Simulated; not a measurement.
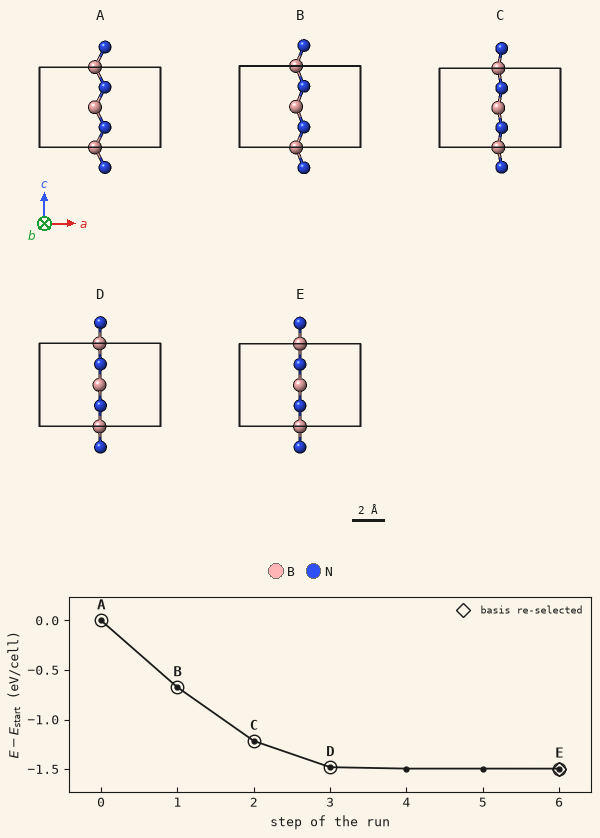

Frames of a relaxation of a wire of composition BN, marked on the history of the run. A ball-and-stick model of the 2 repeat of the cell, with the vacuum cut short, seen along the b axis.

Case: zigzag chain of atoms.

Theory: DFT r2SCAN, scalar-relativistic, plane waves, PAW. (plane-wave cutoff 500 eV; k-point mesh 1 × 1 × 25; occupations gaussian; smearing width 0.05 eV; collinear spin; cell relaxed at fixed a, b, alpha, beta, gamma; force threshold 0.01 eV/Å; at most 45 steps)

Question: What happens along the run?

Answer: Over 5 accepted moves (6 points after the start) the energy falls by 1.495 eV per cell of the calculation. Largest force component: 6.1 eV/Å at the start, under 0.0001 eV/Å at the end. At 1 point the geometry stayed and the basis and grid were re-selected for the new cell (energy shift of 0.2 meV per cell of the calculation at most each time). The largest moves relative to the structure's centre, 0.32 Å, are those of B and N atoms. By element the largest moves are B 0.32 Å, N 0.32 Å. Along the periodic axis the drawn cell goes c 5.064 → 5.214 Å (+3.0 %). Among the contacts that change: B–N 1.415 → 1.303 Å. Among the angles between lasting bonds that change: N–B–N 126.9° → 180.0°, B–N–B 126.9° → 180.0°. The program noted that the starting moments weren't kept. Energy changes below include the shifts from bases selected anew. From step 0 to 1: B and N atoms move most (0.07 Å), energy −0.675 eV per cell of the calculation. From step 1 to 2: B and N atoms move most (0.14 Å), energy −0.541 eV per cell of the calculation. From step 2 to 3: B and N atoms move most (0.08 Å), energy −0.265 eV per cell of the calculation. From step 3 to 6: B and N atoms move most (0.03 Å), energy −14.5 meV per cell of the calculation.

```
step  E − E(0), meV/atom  largest force component, eV/Å                      note
   0                0.00                         6.1236                          
   1             -337.26                         4.1554                          
   2             -607.94                         0.6231                          
   3             -740.40                         0.3671                          
   4             -747.56                         0.0026                          
   5             -747.56                         0.0000                          
   6             -747.65                         0.0000  same geometry, new basis
```

Time and hardware: the r2SCAN cell relaxation behind this (2 atoms in its input) needed 7.7 min on 2 threads of Intel Xeon at 2.5 GHz (Skylake/Cascade Lake), with a peak memory of 0.91 GiB. Command: `dft run input.yaml --threads 2 --pin off --max-ram 5120MiB --backend cpu --events-out ev --progress --plain --runs-dir out`. The host was shared, so the time is rough. The program was a development build.
